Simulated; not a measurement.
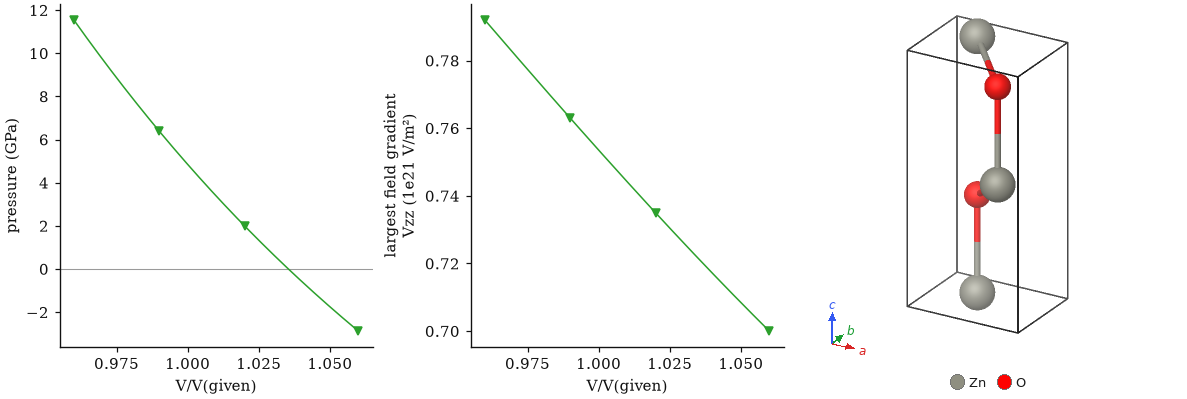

The plot gives the computed pressure and largest field gradient Vzz against V/V(given) for ZnO, space group P6_3mc (No. 186). The conventional cell is drawn beside the plot.

Cell as given: a = 3.249 Å, b = 3.249 Å, c = 5.204 Å, α = 90.00°, β = 90.00°, γ = 120.00°; 4 atoms.

Calculation: periodic Kohn-Sham DFT of a crystal at fixed atoms, scaled to the stated factor times the given cell; pressure positive in compression. Level: PBE.

```json
{"setting": "method", "value": "all-electron PAW"}
{"setting": "relativity", "value": "scalar"}
{"setting": "k mesh", "value": "11×11×6"}
{"setting": "occupations", "value": "Fermi–Dirac"}
{"setting": "smearing width", "value": "0.02 eV"}
{"setting": "nucleus", "value": "Gaussian"}
```

V(given) is 11.90 Å³/atom.

### How does the pressure vary with V/V(given)?

It falls from 11.5 GPa at V/V(given) 0.96 to −2.9 GPa at 1.06, and changes sign near 1.04.

### What does the largest field gradient Vzz do across the range?

It falls from 0.792 1e21 V/m² at V/V(given) 0.96 to 0.700 1e21 V/m² at 1.06.

Keep in mind: the atomic fractions, and in a volume scan the shape, are frozen while scaling, which makes layered, chain and framework solids too stiff.

The computed values:

```json
{"V/V(given)": "0.96", "pressure (GPa)": "11.5", "largest field gradient Vzz (1e21 V/m²)": "0.792"}
{"V/V(given)": "0.99", "pressure (GPa)": "6.4", "largest field gradient Vzz (1e21 V/m²)": "0.763"}
{"V/V(given)": "1.02", "pressure (GPa)": "2.0", "largest field gradient Vzz (1e21 V/m²)": "0.735"}
{"V/V(given)": "1.06", "pressure (GPa)": "-2.9", "largest field gradient Vzz (1e21 V/m²)": "0.700"}
```

Run times: 4 timed runs behind this (inputs of 4 atoms) took 18 to 20 s of wall time each, on one thread of Intel Xeon 6975P-C (Granite Rapids). Launch command: `dft run input.yaml --threads 1 --pin off --max-ram 4096MiB --backend cpu --events-out ev --progress --plain --runs-dir out`. The hosts were shared, so the times are rough. The program was a development build.
